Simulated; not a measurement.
Nudged elastic band of NiSi$_{16}$ (part 1 of 3)

System: NiSi$_{16}$ (defect cell, 17 atoms in the cell).
Method: DFT PBEsol, scalar-relativistic, plane waves, PAW, no spin polarisation.

The structure derives from a Materials Project entry. It belongs to a series of runs on one base structure; here: climbing-image band for the jump of Ni by 0.76 A. Figures and captions count atoms from 1; the log counts them from 0 in places.

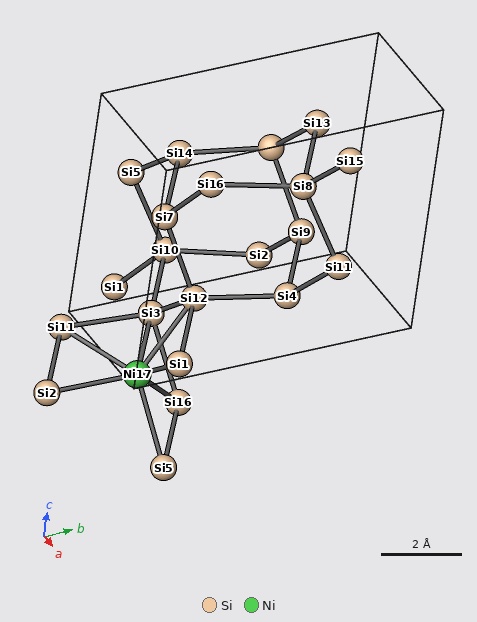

*The input geometry (ball-and-stick view of the cell of the calculation, seen slightly off an axis; bonded neighbours outside the cell are drawn too; atoms are numbered from 1 in the order of the input).*

Near neighbours in the crystal (not all of them lie inside the picture): Si has 1 Ni at 2.26 to 2.45 Å and 4 Si at 2.33 to 2.42 Å; Si has 4 Si at 2.33 to 2.37 Å; Ni has 7 Si at 2.26 to 2.45 Å.

Input file:
```yaml
crystal:
  lattice:
    - [0.0, 5.4338342766, -5.4338342766]
    - [5.4338342766, 5.4338342766, 0.0]
    - [5.4338342766, 0.0, -5.4338342766]
  atoms:
    - { symbol: Si, position: [0.1185408081, 0.122257646, 0.12188071] }
    - { symbol: Si, position: [0.1183666396, 0.6440793253, 0.1222332187] }
    - { symbol: Si, position: [0.5614206852, 0.1479803039, 0.1495610507] }
    - { symbol: Si, position: [0.634634979, 0.6241965439, 0.1238031068] }
    - { symbol: Si, position: [0.1187232565, 0.1208277009, 0.6468396157] }
    - { symbol: Si, position: [0.1312767435, 0.6256747434, 0.6247666478] }
    - { symbol: Si, position: [0.6350615924, 0.1237599832, 0.624675704] }
    - { symbol: Si, position: [0.6350904224, 0.6234956156, 0.624908246] }
    - { symbol: Si, position: [0.2599586005, 0.7483502742, 0.2502667267] }
    - { symbol: Si, position: [0.1903012333, 0.2712779191, 0.2739221773] }
    - { symbol: Si, position: [0.7332399607, 0.7715500783, 0.2514222461] }
    - { symbol: Si, position: [0.7335027158, 0.2506297461, 0.251167] }
    - { symbol: Si, position: [0.2604869713, 0.7471388443, 0.7485053493] }
    - { symbol: Si, position: [0.260492051, 0.2512938376, 0.7482152171] }
    - { symbol: Si, position: [0.7570118932, 0.7500620497, 0.750091754] }
    - { symbol: Si, position: [0.7336537534, 0.2499379503, 0.7734952873] }
    - { symbol: Ni, position: [-0.0779056064, 0.0269420474, 0.0304127067] }
basis:
  ecutwfc: 420
  xc_grid: 2
kpoints:
  mp_grid: { grid: [3, 3, 3], shift: [0.0, 0.0, 0.0] }
hamiltonian:
  xc: pbesol
scf:
  occupations: { method: gaussian, width: 0.02 }
output:
  forces: true
neb:
  images: 3
  f_tol: 0.05
  max_iterations: 70
  order_check: false
  final_atoms:
    - { symbol: Si, position: [0.1410379603, 0.1495610507, 0.1479803039] }
    - { symbol: Si, position: [0.1136094269, 0.6468396157, 0.1208277009] }
    - { symbol: Si, position: [0.6373208359, 0.12188071, 0.122257646] }
    - { symbol: Si, position: [0.6165027204, 0.624675704, 0.1237599832] }
    - { symbol: Si, position: [0.1153208164, 0.1222332187, 0.6440793253] }
    - { symbol: Si, position: [0.116505716, 0.624908246, 0.6234956156] }
    - { symbol: Si, position: [0.6173653702, 0.1238031068, 0.6241965439] }
    - { symbol: Si, position: [0.6182818653, 0.6247666478, 0.6256747434] }
    - { symbol: Si, position: [0.2429130091, 0.7734952873, 0.2499379503] }
    - { symbol: Si, position: [0.2644986703, 0.2739221773, 0.2712779191] }
    - { symbol: Si, position: [0.7399988943, 0.7482152171, 0.2512938376] }
    - { symbol: Si, position: [0.7647005381, 0.251167, 0.2506297461] }
    - { symbol: Si, position: [0.2438688351, 0.7485053493, 0.7471388443] }
    - { symbol: Si, position: [0.243787715, 0.2514222461, 0.7715500783] }
    - { symbol: Si, position: [0.7428343031, 0.750091754, 0.7500620497] }
    - { symbol: Si, position: [0.7414243986, 0.2502667267, 0.7483502742] }
    - { symbol: Ni, position: [0.0205508523, 0.0304127067, 0.0269420474] }
```

Launch command:
```bash
dft run input.yaml --threads 4 --pin off --max-ram 10240MiB --backend cpu --events-out ev --progress --plain --runs-dir out
```

The program's output:
```
Warning: neb: disabling space-group detection — the band's intermediate images generally break the endpoint symmetry, so no spatial operation reduces the k-mesh or symmetrises the density, except that a semilocal band can use its path's symmetry ahead of convergence; time reversal is kept, so that k and −k are solved as one point where they differ and the mesh holds both, and exact exchange and, on two spinor components, a DFT+U term hold to it where the run has them: on two components no moment then forms, and a state that bears one, which a typed moment (crystal.atoms[].spin; refused beside efield: under a hybrid functional) reaches, can lie lower, under hf by electronvolts; crystal.symmetry.detect: false (a key that needs symmetry detection or time reversal refuses this as the deck is read) with time_reversal: false beside it drops time reversal too
Engine: dft, aarch64-unknown-linux-gnu
Pseudopotentials: kind: paw
Pseudopotential: Si, paw, valence charge 4, recommended cutoff 420 eV (normal), Si.paw
Pseudopotential: Ni, paw, valence charge 18, recommended cutoff 420 eV (normal), Ni.paw
Functional definition: PBEsol
  exchange = pbesol_x
  correlation = pbesol_c
parallel-image band execution: 3 concurrent image workers
NEB image 0
Crystal: 17 atoms, lattice volume = 320.885 Å³
Basis set: ecut = 420 eV, 6231 PW (Γ), exchange–correlation on 108×108×108 points (8 copies of the dense FFT grid, shifted against one another)
Bands: 58, of which v1, the nominal top of the filled ones, is band 41 counted from 1 (40 counted from 0)
Symmetry: 1 space group operations
k-points: 14 of 27 (time reversal used)
Non-local potential: Si, projectors of the file, l = 0: 2, l = 1: 2, l = 2: 2
Non-local potential: Ni, projectors of the file, l = 0: 3, l = 1: 2, l = 2: 3, l = 3: 1
PAW form: soft (Blöchl's): semilocal exchange-correlation on the pseudo side does not see the compensation charge
PAW frozen core: Si, regenerated for the run's functional, and the local potential with it (the file was generated under x = pbe(κ = 0.804, μ = 0.2195149727645171), c = pbe(β = 0.06672455060314922))
PAW frozen core: Ni, regenerated for the run's functional, and the local potential with it (the file was generated under x = pbe(κ = 0.804, μ = 0.2195149727645171), c = pbe(β = 0.06672455060314922))
PAW one-centre angular grid: Si, 110 points (default); XC on 64 Gauss nodes
PAW one-centre angular grid: Ni, 590 points (default); XC on 64 Gauss nodes
Initial density: superposition of atomic densities (neutral atoms: chi_scale 0, normalization atom), corrected by the library's trained network
Initial wavefunctions: pseudopotential atomic-orbital guess
Functional: x = pbesol(κ = 0.804, μ = 0.12345679012345678), c = pbesol(β = 0.046)
SCF iter   1: F=—  HF=-15748.276884 eV  |F-HF|=—  |Δ(HF+E_count)|=         —  Δρ=3.48e-3  dr2=5.97e-2  ethr=1.77e-3  ⟨swp⟩=6.9  Hψ=3871  notcnv=0  defer=25
preconditioner: auto → Resta (q_TF=auto, 2.173 Å⁻¹)  ε∞=6.7  [insulator: Δε(μ)=0.477 eV  Ē_g=7.492 eV  σ=0.020 eV  W_gap=1.00  n_scr=58 (ndim 8)  ℏωp=17.8 eV  f_vac=0.000  D(μ)=0.00/eV (n_scr^D=0)  ε∞_Penn≈6.7]
SCF iter   2: F=—  HF=-15748.268737 eV  |F-HF|=—  |Δ(HF+E_count)|=   8.15e-3  Δρ=2.04e-3  dr2=1.97e-2  ethr=7.28e-5  ⟨swp⟩=3.3  Hψ=1528  notcnv=0  defer=137
SCF iter   3: F=—  HF=-15748.264788 eV  |F-HF|=—  |Δ(HF+E_count)|=   3.95e-3  Δρ=1.31e-3  dr2=4.09e-3  ethr=2.40e-5  ⟨swp⟩=2.6  Hψ=1127  notcnv=0  defer=142
SCF iter   4: F=—  HF=-15748.264470 eV  |F-HF|=—  |Δ(HF+E_count)|=   3.18e-4  Δρ=2.33e-4  dr2=2.77e-4  ethr=4.99e-6  ⟨swp⟩=2.0  Hψ=910  notcnv=0  defer=142
SCF iter   5: F=—  HF=-15748.264468 eV  |F-HF|=—  |Δ(HF+E_count)|=   2.12e-6  Δρ=1.32e-4  dr2=4.71e-5  ethr=3.38e-7  ⟨swp⟩=2.3  Hψ=1163  notcnv=0  defer=142
SCF iter   6: F=—  HF=-15748.264439 eV  |F-HF|=—  |Δ(HF+E_count)|=   2.95e-5  Δρ=4.56e-5  dr2=5.46e-6  ethr=5.74e-8  ⟨swp⟩=2.1  Hψ=1020  notcnv=0  defer=142
SCF iter   7: F=—  HF=-15748.264439 eV  |F-HF|=—  |Δ(HF+E_count)|=   2.61e-7  Δρ=1.98e-5  dr2=1.01e-6  ethr=6.66e-9  ⟨swp⟩=1.0  Hψ=670  notcnv=0  defer=142
SCF iter   8: F=-15748.264439 eV  HF=-15748.264439 eV  |F-HF|=9.81e-8  |Δ(HF+E_count)|=   6.59e-8  Δρ=6.03e-6  dr2=9.78e-8  ethr=1.22e-10  ⟨swp⟩=3.1  Hψ=2727  notcnv=0
SCF 1 converged in 8 iterations: F = -15748.264439 eV  dr2 = 9.78e-8
  greatest PAW one-centre occupation: 1.001 electrons in one spin orbital (limit 2), on the Ni atom at site 16 (counted from 0), in its partial waves of l = 1
NSCF: frozen V_eff on 14 k-points
NEB image 4
SCF iter   1: F=—  HF=-15748.276851 eV  |F-HF|=—  |Δ(HF+E_count)|=         —  Δρ=3.48e-3  dr2=5.97e-2  ethr=1.77e-3  ⟨swp⟩=7.0  Hψ=3885  notcnv=0  defer=25
SCF iter   2: F=—  HF=-15748.268728 eV  |F-HF|=—  |Δ(HF+E_count)|=   8.12e-3  Δρ=2.05e-3  dr2=1.97e-2  ethr=7.28e-5  ⟨swp⟩=3.3  Hψ=1487  notcnv=0  defer=139
SCF iter   3: F=—  HF=-15748.264786 eV  |F-HF|=—  |Δ(HF+E_count)|=   3.94e-3  Δρ=1.32e-3  dr2=4.11e-3  ethr=2.41e-5  ⟨swp⟩=2.6  Hψ=1131  notcnv=0  defer=142
SCF iter   4: F=—  HF=-15748.264468 eV  |F-HF|=—  |Δ(HF+E_count)|=   3.18e-4  Δρ=2.34e-4  dr2=2.78e-4  ethr=5.02e-6  ⟨swp⟩=2.0  Hψ=910  notcnv=0  defer=142
SCF iter   5: F=—  HF=-15748.264472 eV  |F-HF|=—  |Δ(HF+E_count)|=   4.03e-6  Δρ=1.32e-4  dr2=4.73e-5  ethr=3.39e-7  ⟨swp⟩=2.6  Hψ=1236  notcnv=0  defer=142
SCF iter   6: F=—  HF=-15748.264439 eV  |F-HF|=—  |Δ(HF+E_count)|=   3.37e-5  Δρ=4.55e-5  dr2=5.45e-6  ethr=5.76e-8  ⟨swp⟩=2.1  Hψ=1017  notcnv=0  defer=142
SCF iter   7: F=—  HF=-15748.264439 eV  |F-HF|=—  |Δ(HF+E_count)|=   2.63e-7  Δρ=2.02e-5  dr2=1.04e-6  ethr=6.64e-9  ⟨swp⟩=1.0  Hψ=670  notcnv=0  defer=142
SCF iter   8: F=-15748.264439 eV  HF=-15748.264439 eV  |F-HF|=9.82e-8  |Δ(HF+E_count)|=   6.74e-8  Δρ=6.04e-6  dr2=9.78e-8  ethr=1.22e-10  ⟨swp⟩=3.1  Hψ=2723  notcnv=0
SCF 2 converged in 8 iterations: F = -15748.264439 eV  dr2 = 9.78e-8
NSCF: frozen V_eff on 14 k-points
NEB end point (image 0): max|allowed force component| = 6.730e-3 eV/Å (the criterion of neb.relax_end_points is 1.000e-2)
NEB end point (image 4): max|allowed force component| = 6.729e-3 eV/Å (the criterion of neb.relax_end_points is 1.000e-2)
NEB image 1
SCF iter   1: F=—  HF=-15748.232299 eV  |F-HF|=—  |Δ(HF+E_count)|=         —  Δρ=3.44e-3  dr2=5.58e-2  ethr=1.77e-3  ⟨swp⟩=6.6  Hψ=3796  notcnv=0  defer=34
preconditioner: auto → Resta (q_TF=auto, 2.173 Å⁻¹)  ε∞=6.7  [insulator: Δε(μ)=0.379 eV  Ē_g=7.490 eV  σ=0.020 eV  W_gap=1.00  n_scr=58 (ndim 8)  ℏωp=17.8 eV  f_vac=0.000  D(μ)=0.00/eV (n_scr^D=0)  ε∞_Penn≈6.7]
SCF iter   2: F=—  HF=-15748.225085 eV  |F-HF|=—  |Δ(HF+E_count)|=   7.21e-3  Δρ=2.00e-3  dr2=1.79e-2  ethr=6.81e-5  ⟨swp⟩=2.9  Hψ=1443  notcnv=0  defer=144
SCF iter   3: F=—  HF=-15748.221576 eV  |F-HF|=—  |Δ(HF+E_count)|=   3.51e-3  Δρ=1.13e-3  dr2=3.05e-3  ethr=2.18e-5  ⟨swp⟩=2.1  Hψ=1108  notcnv=0  defer=146
SCF iter   4: F=—  HF=-15748.221344 eV  |F-HF|=—  |Δ(HF+E_count)|=   2.33e-4  Δρ=1.86e-4  dr2=1.98e-4  ethr=3.72e-6  ⟨swp⟩=2.0  Hψ=885  notcnv=0  defer=146
SCF iter   5: F=—  HF=-15748.221368 eV  |F-HF|=—  |Δ(HF+E_count)|=   2.40e-5  Δρ=9.63e-5  dr2=2.63e-5  ethr=2.42e-7  ⟨swp⟩=2.3  Hψ=1082  notcnv=0  defer=146
SCF iter   6: F=—  HF=-15748.221330 eV  |F-HF|=—  |Δ(HF+E_count)|=   3.81e-5  Δρ=3.90e-5  dr2=4.03e-6  ethr=3.20e-8  ⟨swp⟩=2.4  Hψ=1150  notcnv=0  defer=146
SCF iter   7: F=—  HF=-15748.221330 eV  |F-HF|=—  |Δ(HF+E_count)|=   2.79e-7  Δρ=1.73e-5  dr2=7.69e-7  ethr=4.91e-9  ⟨swp⟩=1.0  Hψ=666  notcnv=0  defer=146
SCF iter   8: F=-15748.221330 eV  HF=-15748.221330 eV  |F-HF|=6.03e-8  |Δ(HF+E_count)|=   4.11e-8  Δρ=4.75e-6  dr2=5.97e-8  ethr=1.22e-10  ⟨swp⟩=3.0  Hψ=2739  notcnv=0
SCF 3 converged in 8 iterations: F = -15748.221330 eV  dr2 = 5.97e-8
  greatest PAW one-centre occupation: 1.002 electrons in one spin orbital (limit 2), on the Ni atom at site 16 (counted from 0), in its partial waves of l = 1
NEB image 2
SCF iter   1: F=—  HF=-15748.190641 eV  |F-HF|=—  |Δ(HF+E_count)|=         —  Δρ=3.41e-3  dr2=5.24e-2  ethr=1.77e-3  ⟨swp⟩=6.6  Hψ=3797  notcnv=0  defer=37
preconditioner: auto → Resta (q_TF=auto, 2.173 Å⁻¹)  ε∞=6.7  [insulator: Δε(μ)=0.157 eV  Ē_g=7.488 eV  σ=0.020 eV  W_gap=1.00  n_scr=58 (ndim 8)  ℏωp=17.8 eV  f_vac=0.000  D(μ)=0.00/eV (n_scr^D=0)  ε∞_Penn≈6.7]
SCF iter   2: F=—  HF=-15748.184274 eV  |F-HF|=—  |Δ(HF+E_count)|=   6.37e-3  Δρ=1.98e-3  dr2=1.66e-2  ethr=6.39e-5  ⟨swp⟩=2.8  Hψ=1412  notcnv=0  defer=132
SCF iter   3: F=—  HF=-15748.181108 eV  |F-HF|=—  |Δ(HF+E_count)|=   3.17e-3  Δρ=1.13e-3  dr2=2.96e-3  ethr=2.02e-5  ⟨swp⟩=2.1  Hψ=1119  notcnv=0  defer=134
SCF iter   4: F=—  HF=-15748.180876 eV  |F-HF|=—  |Δ(HF+E_count)|=   2.31e-4  Δρ=1.79e-4  dr2=1.83e-4  ethr=3.62e-6  ⟨swp⟩=2.0  Hψ=918  notcnv=0  defer=134
SCF iter   5: F=—  HF=-15748.180906 eV  |F-HF|=—  |Δ(HF+E_count)|=   2.92e-5  Δρ=7.25e-5  dr2=1.65e-5  ethr=2.24e-7  ⟨swp⟩=2.7  Hψ=1252  notcnv=0  defer=134
SCF iter   6: F=—  HF=-15748.180867 eV  |F-HF|=—  |Δ(HF+E_count)|=   3.88e-5  Δρ=3.50e-5  dr2=3.33e-6  ethr=2.01e-8  ⟨swp⟩=2.0  Hψ=1041  notcnv=0  defer=134
SCF iter   7: F=—  HF=-15748.180867 eV  |F-HF|=—  |Δ(HF+E_count)|=   2.57e-7  Δρ=1.55e-5  dr2=6.06e-7  ethr=4.06e-9  ⟨swp⟩=1.0  Hψ=678  notcnv=0  defer=134
SCF iter   8: F=-15748.180867 eV  HF=-15748.180867 eV  |F-HF|=2.50e-8  |Δ(HF+E_count)|=   3.41e-8  Δρ=3.08e-6  dr2=2.45e-8  ethr=1.22e-10  ⟨swp⟩=3.0  Hψ=2760  notcnv=0
SCF 4 converged in 8 iterations: F = -15748.180867 eV  dr2 = 2.45e-8
NEB image 3
SCF iter   1: F=—  HF=-15748.232317 eV  |F-HF|=—  |Δ(HF+E_count)|=         —  Δρ=3.43e-3  dr2=5.59e-2  ethr=1.77e-3  ⟨swp⟩=6.7  Hψ=3817  notcnv=0  defer=34
SCF iter   2: F=—  HF=-15748.225077 eV  |F-HF|=—  |Δ(HF+E_count)|=   7.24e-3  Δρ=2.01e-3  dr2=1.79e-2  ethr=6.81e-5  ⟨swp⟩=2.8  Hψ=1408  notcnv=0  defer=142
SCF iter   3: F=—  HF=-15748.221572 eV  |F-HF|=—  |Δ(HF+E_count)|=   3.50e-3  Δρ=1.13e-3  dr2=3.03e-3  ethr=2.18e-5  ⟨swp⟩=2.1  Hψ=1108  notcnv=0  defer=146
SCF iter   4: F=—  HF=-15748.221347 eV  |F-HF|=—  |Δ(HF+E_count)|=   2.25e-4  Δρ=1.85e-4  dr2=1.98e-4  ethr=3.70e-6  ⟨swp⟩=2.0  Hψ=891  notcnv=0  defer=146
SCF iter   5: F=—  HF=-15748.221367 eV  |F-HF|=—  |Δ(HF+E_count)|=   1.99e-5  Δρ=9.65e-5  dr2=2.63e-5  ethr=2.41e-7  ⟨swp⟩=2.1  Hψ=1062  notcnv=0  defer=146
SCF iter   6: F=—  HF=-15748.221330 eV  |F-HF|=—  |Δ(HF+E_count)|=   3.73e-5  Δρ=3.91e-5  dr2=4.05e-6  ethr=3.21e-8  ⟨swp⟩=2.4  Hψ=1149  notcnv=0  defer=146
SCF iter   7: F=—  HF=-15748.221330 eV  |F-HF|=—  |Δ(HF+E_count)|=   2.80e-7  Δρ=1.73e-5  dr2=7.69e-7  ethr=4.94e-9  ⟨swp⟩=1.0  Hψ=666  notcnv=0  defer=146
SCF iter   8: F=-15748.221330 eV  HF=-15748.221330 eV  |F-HF|=6.02e-8  |Δ(HF+E_count)|=   4.08e-8  Δρ=4.75e-6  dr2=5.96e-8  ethr=1.22e-10  ⟨swp⟩=3.0  Hψ=2742  notcnv=0
SCF 5 converged in 8 iterations: F = -15748.221330 eV  dr2 = 5.96e-8
NEB iter   1: max|band force component| = 1.952e-1 eV/Å  barrier→ = 0.0836 eV  barrier← = 0.0836 eV  CI = image 2  Δτ_max = 0.0192 Å  (40 SCF iters)
NEB image 1
Initial density: handed on by an earlier stage of this run
Initial wavefunctions: those handed on with the density
iter 1 solved again at ethr=2.95e-6 eV; its pass at ethr=3.10e-3 eV (dr2=2.42e-3 eV) is discarded
```

The PBEsol path search behind this (17 atoms in its input) took 2.2 min of wall time on 4 threads of Arm Neoverse V1, with a peak memory of 1.5 GiB. The host was shared, and the program was a development build.
